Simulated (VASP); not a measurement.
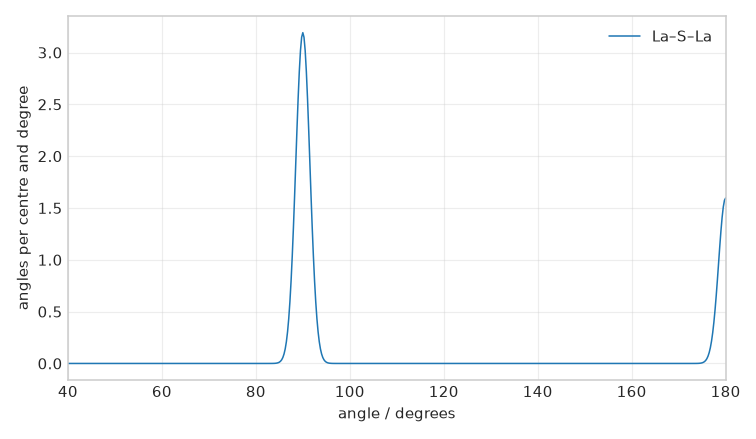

Bond-angle distributions computed from the structure of LaS; each angle is a Gaussian of σ = 1.5°. Bonds counted: La–S up to 3.75 Å. Basis of the simulation: an entry of the Crystallography Open Database, as set up for an electronic-structure calculation.

Give the groups of angles for each curve.

La–S–La: 90° (12 per centre); 180° (3 per centre)

What coordination geometry do the angles point to, counting the bonds named above alone?

S has 6 La neighbours in an octahedral arrangement.

The structure has space group Fm-3m (No. 225); other forms of this composition would give other results.

The PBE single point behind this (2 atoms in its input) needed 25 s of wall time on one MPI rank of Intel Xeon Platinum 8488C (Sapphire Rapids). Launch command: `mpirun -np 1 vasp_std > vasp.out`. The host was shared with other jobs.
